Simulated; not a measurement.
Consider TaCo3.

Input file:

```
crystal:
  lattice:
    - [3.67, 0.0, 0.0]
    - [0.0, 3.67, 0.0]
    - [0.0, 0.0, 3.67]
  atoms:
    - { symbol: Ta, position: [0.0, 0.0, 0.0] }
    - { symbol: Co, position: [0.0, 0.5, 0.5], spin: 2.0 }
    - { symbol: Co, position: [0.5, 0.0, 0.5], spin: 2.0 }
    - { symbol: Co, position: [0.5, 0.5, 0.0], spin: 2.0 }
magnetization:
  spin_polarized: true
kpoints:
  mp_grid: { grid: [8, 8, 8] }
scf:
  occupations: { method: fermi_dirac, width: 0.05 }
  lower_state_search: "off"
hamiltonian:
  xc: pbe
  pseudopotentials: { kind: paw }
output:
  forces: true
  stress: true
  eigenvalues: true
  write_density: true
  write_potential: true
  elf: true
  volumetric_format: npy
```

Command:

```sh
dft run input.yaml --threads 2 --pin off --max-ram 6144MiB --backend cpu --events-out ev --progress --plain --runs-dir out
```

Below, planes, directions and counts refer to the conventional cell (a = 3.67 Å, b = 3.67 Å, c = 3.67 Å, α = 90.00°, β = 90.00°, γ = 90.00°).

Space group Pm-3m; computed pressure about −5 GPa in this cell; spin-polarised.

Computed with DFT, PBE, PAW with the program's default frozen-core files, scalar-relativistic.

Q: What will maps of the valence pseudo-density, electron localisation function and spin density show?

A: Ta–Co (2.60 Å): ρ is about 0.36 e/Å³ halfway; the ELF is about 0.25 at the midpoint: no localised pair shows between them.
The largest spin moments sit on Co: +0.6 μB (×3) in one cell of 4 atoms, with smaller moments on other sites: Ta (up to −0.16 μB): parallel moments on the main sites in this solution. The cell of the calculation (4 atoms) carries 1.5 μB of net spin moment.

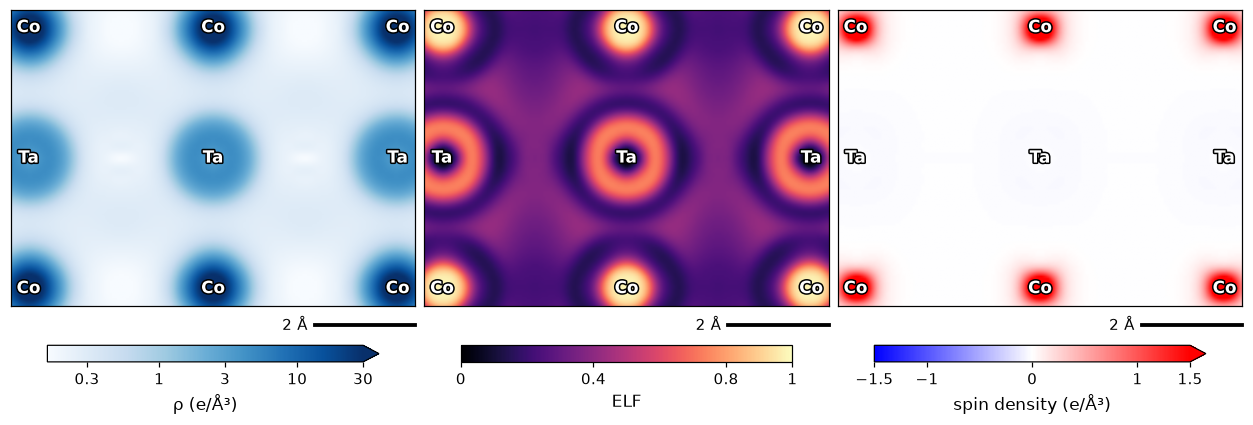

Computed valence pseudo-density, electron localisation function and spin density on the (101) plane of the conventional cell, in this order. 

In a PAW calculation such maps are meaningful between the atoms, not at the nuclei.

The run behind this (4 atoms in its input) needed 8.2 s of wall time on 2 threads of Intel Xeon Platinum 8488C (Sapphire Rapids), with a peak memory of 0.47 GiB. The host was shared, so the time is rough. The program was a development build.
